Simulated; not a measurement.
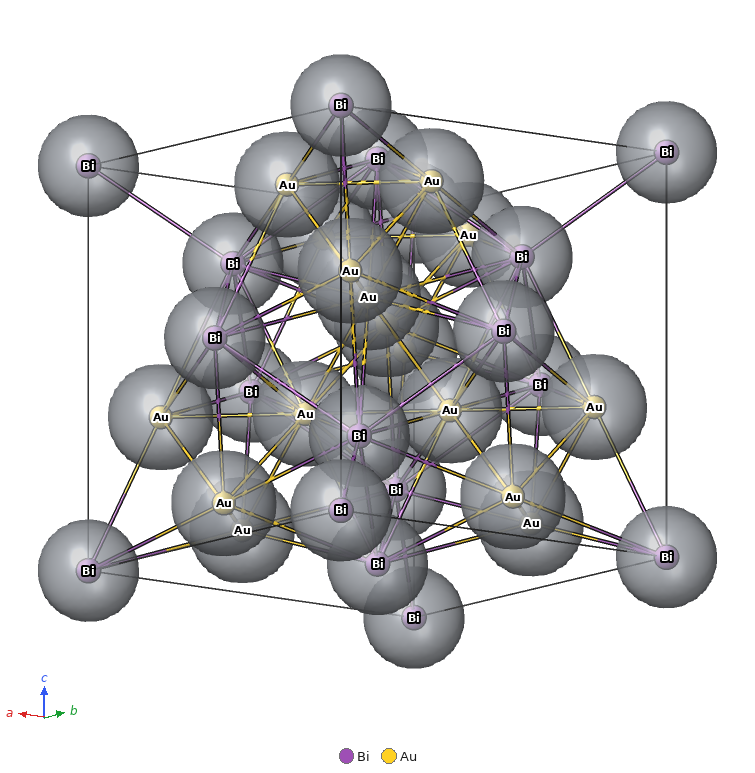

The picture shows: BiAu$_{2}$. Isosurface of the valence pseudo-density at 0.8 e/Å³ (grey), seen at an oblique angle. Sticks mark near contacts.

Space group Fd-3m; computed pressure about 6 GPa in this cell.

The calculation used an electronic-structure code, Kohn-Sham DFT of a periodic cell, PBEsol, built-in PAW.

Input

```
crystal:
  lattice:
    - [0.0, 3.9173312589, 3.9173312589]
    - [3.9173312589, 0.0, 3.9173312589]
    - [3.9173312589, 3.9173312589, 0.0]
  atoms:
    - { symbol: Bi, position: [0.75, 0.75, 0.75] }
    - { symbol: Bi, position: [0.5, 0.5, 0.5] }
    - { symbol: Au, position: [0.125, 0.625, 0.125] }
    - { symbol: Au, position: [0.125, 0.125, 0.625] }
    - { symbol: Au, position: [0.625, 0.125, 0.125] }
    - { symbol: Au, position: [0.125, 0.125, 0.125] }
hamiltonian:
  xc: pbesol
  pseudopotentials: { kind: paw }
kpoints:
  mp_grid: { grid: [6, 6, 6] }
scf:
  occupations: { method: fermi_dirac, width: 0.05 }
output:
  forces: true
  stress: true
  eigenvalues: true
  write_density: true
  write_potential: true
  elf: true
  volumetric_format: npy
```

Launched as:

```sh
dft run input.yaml --threads 2 --pin off --max-ram 5632MiB --backend cpu --events-out ev --progress --plain --runs-dir out
```

Below, planes, directions and counts refer to the conventional cell (a = 7.83 Å, b = 7.83 Å, c = 7.83 Å, α = 90.00°, β = 90.00°, γ = 90.00°).

Which contacts does the surface bridge?

At this value the density breaks into separate islands; it holds about 75 % of the electrons treated as valence (semicore included). It bridges none of the near contacts. It is pinched off along the sampled Au–Au (2.77 Å), Bi–Au (3.25 Å) and Bi–Bi (3.39 Å) contacts. On the grid the lowest density along these lines, outside the cores, is 0.37 e/Å³ (Au–Au, 2.77 Å), 0.17 e/Å³ (Bi–Au, 3.25 Å) and 0.15 e/Å³ (Bi–Bi, 3.39 Å).
